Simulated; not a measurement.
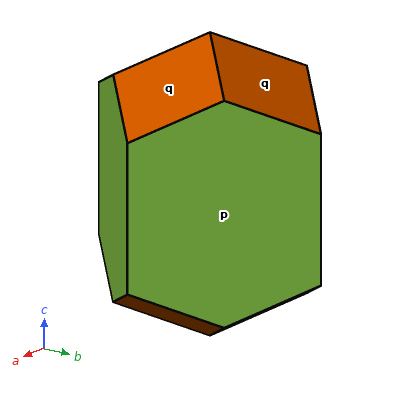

The shape was computed with the Donnay–Harker form of the Bravais–Friedel law: planes with larger spacing d grow more slowly and so show as larger faces; centring, glide planes and screw axes halve or divide d. Faces of one form share a colour. Cell of GaSb: space group I-4m2 (No. 119), a = 5.507 Å, b = 5.507 Å, c = 3.181 Å, α = 90.00°, β = 90.00°, γ = 90.00°. Geometry: the structure of a calculation's input, shown in its standard cell. Forms under 0.4 % of the area are left out. Forms are taken in the Laue class: a face and its opposite count as one form.

Q: Which form is which colour?

A: green (p): {110} (d = 3.89 Å, 64 % of the area); orange (q): {101} (d = 2.75 Å, 36 % of the area).

Run time: the PBE single point behind this (2 atoms in its input) was stopped at its time limit after 64 s of wall time on one thread (processor not recorded). The program was a development build.
